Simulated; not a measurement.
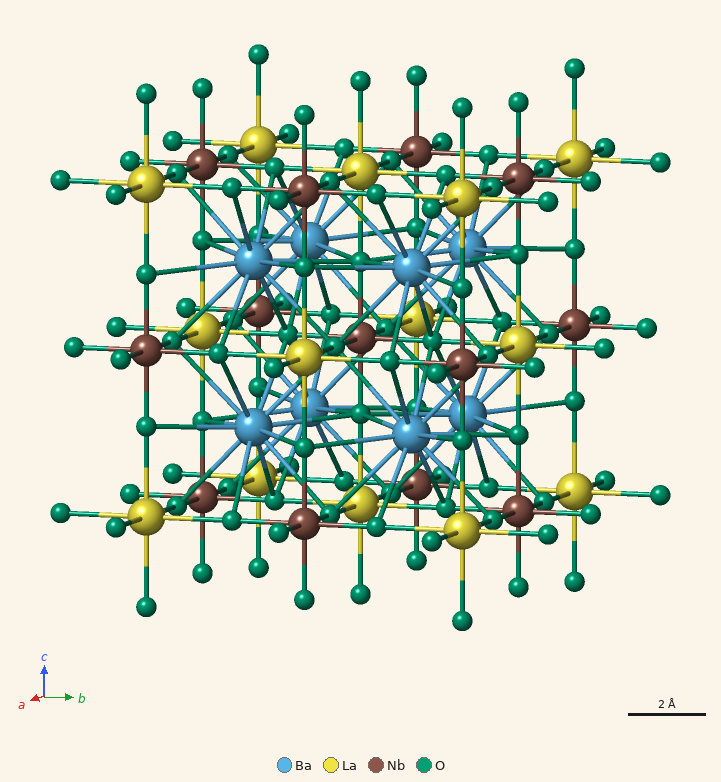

Figure 1. The structure as given in the input (ball-and-stick view of the cell 4 times as large as that of the calculation, set on its symmetry axes, seen slightly off an axis; bonded neighbours outside the cell are drawn too). An atom can appear more than once, as a periodic image.

Ba2LaNbO6: phonon calculation

System: Ba2LaNbO6 (Fm-3m, 10 atoms in the cell).
Method: DFT PBE, scalar-relativistic, plane waves, PAW, no spin polarisation.

The structure derives from a Materials Project entry. It belongs to a series of runs on one base structure; here: dielectric tensors at the zone centre, without U.

## What the program printed
```
Engine: dft, aarch64-unknown-linux-gnu
Pseudopotentials: kind: paw
Pseudopotential: Ba, paw, valence charge 10, recommended cutoff 420 eV (normal), Ba.paw
Pseudopotential: La, paw, valence charge 11, recommended cutoff 420 eV (normal), La.paw
Pseudopotential: Nb, paw, valence charge 13, recommended cutoff 420 eV (normal), Nb.paw
Pseudopotential: O, paw, valence charge 6, recommended cutoff 420 eV (normal), O.paw
Functional definition: PBE
  parameter kappa = 0.804
  parameter beta = 0.06672455060314922
  exchange = pbe_x(kappa = kappa, mu = beta*pi^2/3)
  correlation = pbe_c(beta = beta)
Crystal: 10 atoms, lattice volume = 167.216 Å³
Basis set: ecut = 420 eV, 3287 PW (Γ), exchange–correlation on 90×90×90 points (8 copies of the dense FFT grid, shifted against one another)
Bands: 50, of which v1, the nominal top of the filled ones, is band 40 counted from 1 (39 counted from 0)
Symmetry: 48 space group operations
k-points: 36 of 64 (irreducible under 1 space group operation, time reversal used)
Non-local potential: Ba, projectors of the file, l = 0: 3, l = 1: 2, l = 2: 2, l = 3: 2
Non-local potential: La, projectors of the file, l = 0: 3, l = 1: 2, l = 2: 2, l = 3: 3
Non-local potential: Nb, projectors of the file, l = 0: 3, l = 1: 2, l = 2: 2, l = 3: 1
Non-local potential: O, projectors of the file, l = 0: 2, l = 1: 2, l = 2: 1
PAW form: soft (Blöchl's): semilocal exchange-correlation on the pseudo side does not see the compensation charge
PAW one-centre angular grid: Ba, 194 points (default); XC on 64 Gauss nodes
PAW one-centre angular grid: La, 590 points (default); XC on 64 Gauss nodes
PAW one-centre angular grid: Nb, 590 points (default); XC on 64 Gauss nodes
PAW one-centre angular grid: O, 110 points (default); XC on 64 Gauss nodes
Initial density: superposition of atomic densities (neutral atoms: chi_scale 0, normalization atom), corrected by the library's trained network
Initial wavefunctions: pseudopotential atomic-orbital guess
Functional: x = pbe(κ = 0.804, μ = 0.2195149727645171), c = pbe(β = 0.06672455060314922)
SCF iter   1: F=—  HF=-26121.158079 eV  |F-HF|=—  |Δ(HF+E_count)|=         —  Δρ=8.49e-4  dr2=7.11e-4  ethr=1.77e-3  ⟨swp⟩=5.3  Hψ=6255  notcnv=0  defer=250
preconditioner: auto → Resta (q_TF=auto, 2.413 Å⁻¹)  ε∞=4.7  [insulator: Δε(μ)=3.104 eV  Ē_g=12.125 eV  n_scr=50 (ndim 8)  ℏωp=23.3 eV  f_vac=0.002  ε∞_Penn≈4.7]
SCF iter   2: F=—  HF=-26121.161719 eV  |F-HF|=—  |Δ(HF+E_count)|=   3.64e-3  Δρ=6.96e-4  dr2=4.86e-4  ethr=8.89e-7  ⟨swp⟩=3.3  Hψ=4788  notcnv=0  defer=282
SCF iter   3: F=—  HF=-26121.161887 eV  |F-HF|=—  |Δ(HF+E_count)|=   1.68e-4  Δρ=2.96e-4  dr2=7.23e-5  ethr=6.07e-7  ⟨swp⟩=2.0  Hψ=2278  notcnv=0  defer=270
SCF iter   4: F=—  HF=-26121.162077 eV  |F-HF|=—  |Δ(HF+E_count)|=   1.91e-4  Δρ=1.21e-4  dr2=1.79e-5  ethr=9.04e-8  ⟨swp⟩=2.0  Hψ=2945  notcnv=0  defer=269
SCF iter   5: F=—  HF=-26121.162072 eV  |F-HF|=—  |Δ(HF+E_count)|=   5.45e-6  Δρ=2.92e-5  dr2=1.06e-6  ethr=2.24e-8  ⟨swp⟩=2.0  Hψ=2508  notcnv=0  defer=246
SCF iter   6: F=—  HF=-26121.162198 eV  |F-HF|=—  |Δ(HF+E_count)|=   1.26e-4  Δρ=5.13e-6  dr2=4.31e-8  ethr=1.33e-9  ⟨swp⟩=2.1  Hψ=3075  notcnv=0  defer=235
SCF iter   7: F=—  HF=-26121.162198 eV  |F-HF|=—  |Δ(HF+E_count)|=   5.39e-9  Δρ=1.35e-6  dr2=3.53e-9  ethr=5.39e-11  ⟨swp⟩=2.2  Hψ=2802  notcnv=0  defer=235
SCF iter   8: F=—  HF=-26121.162198 eV  |F-HF|=—  |Δ(HF+E_count)|=   1.15e-9  Δρ=7.06e-7  dr2=7.67e-10  ethr=4.42e-12  ⟨swp⟩=2.4  Hψ=2958  notcnv=0  defer=235
SCF iter   9: F=-26121.162198 eV  HF=-26121.162198 eV  |F-HF|=2.55e-11  |Δ(HF+E_count)|=  1.09e-10  Δρ=1.59e-7  dr2=4.08e-11  ethr=1.00e-12  ⟨swp⟩=19.3  Hψ=14327  notcnv=0
SCF 1 converged in 9 iterations: F = -26121.162198 eV  dr2 = 4.08e-11
  greatest PAW one-centre occupation: 0.999 electrons in one spin orbital (limit 2), on the Nb atom at site 3 (counted from 0), in its partial waves of l = 0
NSCF: frozen V_eff on 2 k-points
DFPT response loops at Γ: preconditioner auto → Resta (q_TF=auto, 2.413 Å⁻¹)  ε∞=4.4 (no band partly filled); β = 1.00, the filter's whole step (`scf.mixing.beta` (0.50) is not read by the response loops at its default; to damp them type it under 1.00, their step now; it binds the ground state too); Broyden in place of MSR1
── the response to a field inside a basis, on 4×4×4 k-points: an SCF that follows is theirs, and a resumed run solves both again ──
Bands: 41, of which v1, the nominal top of the filled ones, is band 40 counted from 1 (39 counted from 0)
k-points: 10 of 64 (irreducible under 12 space group operations)
Initial density: handed on by an earlier stage of this run
Initial wavefunctions: pseudopotential atomic-orbital guess (no wavefunctions were taken with the density)
Eigensolver: Dense (10 Hₖ)
SCF iter   1: F=—  HF=-26120.819617 eV  |F-HF|=—  |Δ(HF+E_count)|=         —  Δρ=5.83e-4  dr2=2.13e-4  ethr=1.00e-1
preconditioner: auto → Resta (q_TF=auto, 2.413 Å⁻¹)  ε∞=5.9  [insulator: Δε(μ)=3.250 eV  Ē_g=10.498 eV  n_scr=50 (ndim 8)  ℏωp=23.3 eV  f_vac=0.002  ε∞_Penn≈5.9]
SCF iter   2: F=—  HF=-26120.819707 eV  |F-HF|=—  |Δ(HF+E_count)|=   9.00e-5  Δρ=3.02e-4  dr2=8.54e-5  ethr=2.66e-7
SCF iter   3: F=—  HF=-26120.819759 eV  |F-HF|=—  |Δ(HF+E_count)|=   5.21e-5  Δρ=1.83e-4  dr2=3.46e-5  ethr=1.07e-7
SCF iter   4: F=—  HF=-26120.819756 eV  |F-HF|=—  |Δ(HF+E_count)|=   2.67e-6  Δρ=2.39e-5  dr2=1.09e-6  ethr=4.32e-8
SCF iter   5: F=—  HF=-26120.819757 eV  |F-HF|=—  |Δ(HF+E_count)|=   7.98e-7  Δρ=7.37e-6  dr2=1.39e-7  ethr=1.37e-9
SCF iter   6: F=-26120.819757 eV  HF=-26120.819757 eV  |F-HF|=5.22e-9  |Δ(HF+E_count)|=   1.13e-7  Δρ=1.85e-6  dr2=8.96e-9  ethr=1.74e-10
SCF 1 converged in 6 iterations: F = -26120.819757 eV  dr2 = 8.96e-9
DFPT response loops at Γ: preconditioner auto → none (the input reference at scf.mixing.eps_inf says where Resta's filter doesn't serve); β = 0.50; Broyden in place of MSR1
SCF converged after 9 iterations
Free energy (F): -26121.162198 eV
Harris-Foulkes:  -26121.162198 eV  (|F-HF|=2.55e-11)
Internal energy: -26121.162198 eV  (E = F + TS)
E sigma→0 (E₀):  -26121.162198 eV
Fermi energy:    8.872757 eV
--- Per-component energies (eV) ---
  E_band       = -204.196725
  E_kinetic    = 1975.969401
  E_local      = -4178.080500  (includes V_loc(G=0)·N_el)
  E_nonlocal   = 611.003081
  E_hartree    = 1522.330261
  E_xc         = -1099.465580
  E_vxc        = -1203.808776  (∫ρ·V_xc dr)
  E_paw        = -19887.370656  (= ΣΔE_a)
  E_vpaw       = -453.955226  (= ΣTr[D̂ρ^β])
  E_aug_tail   = 0.014519  (compensation charges beyond the density's cutoff)
  E_ewald      = -5065.562722
  E_smearing   = -0.000000  (= −TS)
  E_closure    = 0.000000  (closes the sum)
  Σ components = -26121.162198   (vs F -26121.162198, Δ=0.00e0)
--- Band table (eV; the first three rows and the last of 36) ---
  k-point 0: bands = ["-45.4075", "-21.5723", "-21.5723", "-21.5723", "-20.3910", "-17.0695", "-17.0093", "-7.2879", "-7.2879", "-7.2879", "-7.2822", "-7.1109", "-7.1109", "-3.5369", "-3.5369", "-3.5369", "-2.4779", "-2.4779", "-2.4779", "-2.0771", "-2.0771", "-2.0771", "5.1707", "5.1707", "6.0098", "6.0098", "6.0098", "6.0685", "7.7135", "7.7135", "7.7135", "7.9136", "7.9136", "7.9136", "8.6388", "8.6388", "8.6388", "8.8728", "8.8728", "8.8728", "12.0223", "12.0223", "12.0223", "13.1335", "13.1335", "13.7781", "14.1164", "14.1164", "14.1164", "14.4008"]
  k-point 1: bands = ["-45.4075", "-21.5733", "-21.5723", "-21.5723", "-20.3885", "-17.0610", "-17.0180", "-7.7324", "-7.5367", "-7.5367", "-6.8126", "-6.8105", "-6.8105", "-3.6367", "-3.6234", "-3.6234", "-2.3994", "-2.3994", "-2.2968", "-2.1184", "-2.1184", "-2.0701", "5.5642", "5.5642", "5.8139", "6.0174", "6.0174", "6.3900", "7.1732", "7.4976", "7.4976", "7.6031", "7.6031", "8.0233", "8.2416", "8.2416", "8.2487", "8.6737", "8.6737", "8.7353", "12.3911", "12.3987", "12.3987", "13.7605", "13.7605", "14.1613", "14.3264", "14.3264", "14.4479", "14.5606"]
  k-point 2: bands = ["-45.4075", "-21.5744", "-21.5723", "-21.5723", "-20.3861", "-17.0417", "-17.0374", "-7.9210", "-7.6582", "-7.6582", "-6.6337", "-6.6337", "-6.5839", "-3.7677", "-3.7130", "-3.7130", "-2.2511", "-2.2511", "-2.2285", "-2.2285", "-2.0809", "-2.0696", "5.7329", "6.0181", "6.0181", "6.3220", "6.3220", "6.4470", "6.8944", "6.8944", "7.0189", "7.2321", "7.2321", "7.6817", "8.0333", "8.0333", "8.2081", "8.4649", "8.4649", "8.5230", "12.7643", "12.7643", "12.8884", "14.2148", "14.2855", "14.2855", "14.7180", "14.7180", "14.7322", "14.7555"]
  k-point 35: bands = ["-45.4075", "-21.5744", "-21.5723", "-21.5723", "-20.3861", "-17.0417", "-17.0374", "-7.9210", "-7.6582", "-7.6582", "-6.6337", "-6.6337", "-6.5839", "-3.7677", "-3.7130", "-3.7130", "-2.2511", "-2.2511", "-2.2285", "-2.2285", "-2.0809", "-2.0696", "5.7329", "6.0181", "6.0181", "6.3220", "6.3220", "6.4470", "6.8944", "6.8944", "7.0189", "7.2321", "7.2321", "7.6817", "8.0333", "8.0333", "8.2081", "8.4649", "8.4649", "8.5230", "12.7643", "12.7643", "12.8884", "14.2148", "14.2855", "14.2855", "14.7180", "14.7180", "14.7322", "14.7555"]
--- Phonons (Γ-DFPT): 5 representative perturbations + reference, on 36 of 64 k-points (Σ response iterations 19) ---
  k mesh reduced under 1 symmetry operation, with k and −k counted as one. Each operation leaves every solved perturbation unchanged. A smaller set is not considered because the run solves the response to a homogeneous field
  ASR residual: 1.724e-4 → 0.000e0 eV/Å²; symmetrization residual: 5.692e-6 eV/Å²
  ASR residual per site (eV/Å²): 6.13e-6 6.13e-6 9.63e-6 4.07e-5 1.72e-4 1.72e-4 1.72e-4 1.72e-4 1.72e-4 1.72e-4
  Γ frequencies (cm⁻¹): -145.06 -145.06 -145.06 -62.53 -62.53 -62.53 0.00 0.00 0.00 57.40 57.40 57.40 81.13 81.13 81.13 138.57 138.57 138.57 272.40 272.40 272.40 333.34 333.34 333.34 473.15 473.15 473.15 498.53 498.53 777.09
  ε∞ (high-frequency dielectric tensor):
        4.813145     0.000000    -0.000000
        0.000000     4.813145    -0.000000
       -0.000000    -0.000000     4.813145
  softest optical mode at Γ: -145.06 cm⁻¹; the repairs (sum rule, projections) moved no ω² at Γ by more than (2.41 cm⁻¹)²
  Born effective charges Z* (e; rows j = field, columns β = displacement):
    site 0:
         2.76179   -0.00000   -0.00000
        -0.00000    2.76179   -0.00000
        -0.00000    0.00000    2.76179
    site 1:
         2.76179    0.00000   -0.00000
        -0.00000    2.76179   -0.00000
        -0.00000   -0.00000    2.76179
    site 2:
         4.94761    0.00000   -0.00000
        -0.00000    4.94761   -0.00000
        -0.00000    0.00000    4.94761
    site 3:
         7.11725    0.00000   -0.00000
        -0.00000    7.11725   -0.00000
        -0.00000    0.00000    7.11725
    site 4:
        -5.07899    0.00000    0.00000
         0.00000   -1.85762    0.00000
         0.00000   -0.00000   -1.85762
    site 5:
        -5.07899    0.00000    0.00000
         0.00000   -1.85762    0.00000
        -0.00000    0.00000   -1.85762
    site 6:
        -1.85762   -0.00000    0.00000
        -0.00000   -5.07899   -0.00000
        -0.00000   -0.00000   -1.85762
    site 7:
        -1.85762   -0.00000    0.00000
        -0.00000   -5.07899   -0.00000
        -0.00000   -0.00000   -1.85762
    site 8:
        -1.85762    0.00000   -0.00000
        -0.00000   -1.85762   -0.00000
         0.00000   -0.00000   -5.07899
    site 9:
        -1.85762    0.00000   -0.00000
         0.00000   -1.85762   -0.00000
         0.00000   -0.00000   -5.07899
  Z* charge neutrality: 1.106e-2 e pre-enforcement
  solved inside a basis spanned on kpoints, on 4×4×4 k-points, its susceptibility summed on 8×8×8: ε∞ is read to err by 2.9e-2, Z* by 2.6e-2 e (field_mesh: kpoints solves on kpoints); Z* is corrected for what the basis lacks
  optical modes at Γ without the LO–TO term, one row a degenerate level:
      ω (cm⁻¹)  modes    IR ((D/Å)²/amu)
       -145.06      3             0.0000
        -62.53      3            97.0968
         57.40      3             0.0000
         81.13      3             0.0000
        138.57      3            55.9614
        272.40      3            30.1805
        333.34      3             0.0000
        473.15      3           157.2856
        498.53      2             0.0000
        777.09      1             0.0000
  optical modes at Γ + LO–TO along q̂ = [1.0000, 0.0000, 0.0000]:
      ω (cm⁻¹)  modes    IR ((D/Å)²/amu)
       -145.06      3             0.0000
        -62.53      2            64.7312
         57.40      3             0.0000
         81.13      3             0.0000
         93.50      1             0.3785
        138.57      2            37.3076
        228.57      1             2.8484
        272.40      2            20.1203
        325.87      1             7.5941
        333.34      3             0.0000
        473.15      2           104.8571
        498.53      2             0.0000
        668.58      1           102.6872
        777.09      1             0.0000
  optical modes at Γ + LO–TO along q̂ = [0.0000, 1.0000, 0.0000]:
      ω (cm⁻¹)  modes    IR ((D/Å)²/amu)
       -145.06      3             0.0000
        -62.53      2            64.7312
         57.40      3             0.0000
         81.13      3             0.0000
         93.50      1             0.3785
        138.57      2            37.3076
        228.57      1             2.8484
        272.40      2            20.1203
        325.87      1             7.5941
        333.34      3             0.0000
        473.15      2           104.8571
        498.53      2             0.0000
        668.58      1           102.6872
        777.09      1             0.0000
  optical modes at Γ + LO–TO along q̂ = [0.0000, 0.0000, 1.0000]:
      ω (cm⁻¹)  modes    IR ((D/Å)²/amu)
       -145.06      3             0.0000
        -62.53      2            64.7312
         57.40      3             0.0000
         81.13      3             0.0000
         93.50      1             0.3785
        138.57      2            37.3076
        228.57      1             2.8484
        272.40      2            20.1203
        325.87      1             7.5941
        333.34      3             0.0000
        473.15      2           104.8571
        498.53      2             0.0000
        668.58      1           102.6872
        777.09      1             0.0000
```

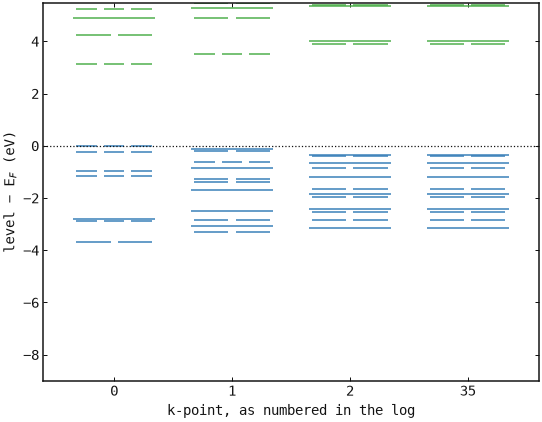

Figure 2. Kohn–Sham levels near the Fermi level (dotted) at the few k-points that the log prints; levels within 0.02 eV of each other stand side by side. Among these points the highest filled and lowest empty levels are 3.15 eV apart; the gap on the full mesh, 3.10 eV, has an edge at a point that isn't printed.

The run was set up as follows.

## Input
```yaml
crystal:
  lattice:
    - [0.0, 4.3726952893, 4.3726952893]
    - [4.3726952893, 0.0, 4.3726952893]
    - [4.3726952893, 4.3726952893, 0.0]
  atoms:
    - { symbol: Ba, position: [0.25, 0.25, 0.25] }
    - { symbol: Ba, position: [0.75, 0.75, 0.75] }
    - { symbol: La, position: [0.0, 0.0, 0.0] }
    - { symbol: Nb, position: [0.5, 0.5, 0.5] }
    - { symbol: O, position: [0.7286668359, 0.2713331641, 0.2713331641] }
    - { symbol: O, position: [0.2713331641, 0.7286668359, 0.7286668359] }
    - { symbol: O, position: [0.2713331641, 0.7286668359, 0.2713331641] }
    - { symbol: O, position: [0.7286668359, 0.2713331641, 0.7286668359] }
    - { symbol: O, position: [0.2713331641, 0.2713331641, 0.7286668359] }
    - { symbol: O, position: [0.7286668359, 0.7286668359, 0.2713331641] }
basis:
  ecutwfc: 420
kpoints:
  mp_grid: { grid: [4, 4, 4] }
hamiltonian:
  xc: pbe
scf:
  occupations: { method: fixed }
output: {}
phonons:
  method: dfpt
  dielectric: true
  rigid_motions: translations
```

Launch command:
```bash
dft run input.yaml --threads 8 --pin off --max-ram 14336MiB --backend cpu --events-out ev --progress --plain --runs-dir out
```

## Key numbers

```json
{"quantity": "outcome", "value": "converged"}
{"quantity": "space group (tolerance 0.01 Å)", "value": "Fm-3m (225)"}
{"quantity": "electrons treated", "value": "80"}
{"quantity": "free energy", "value": "−26121.1622 eV"}
{"quantity": "Fermi energy", "value": "8.873 eV"}
{"quantity": "gap on the k-point mesh", "value": "3.10 eV"}
{"quantity": "ε∞ (xx, yy, zz)", "value": "4.81, 4.81, 4.81"}
{"quantity": "hardware", "value": "8 threads of Arm Neoverse V2, 24 GiB of memory available, shared host"}
{"quantity": "wall time", "value": "67 s (CPU time 7.9 min)"}
{"quantity": "peak memory", "value": "2 GiB"}
```
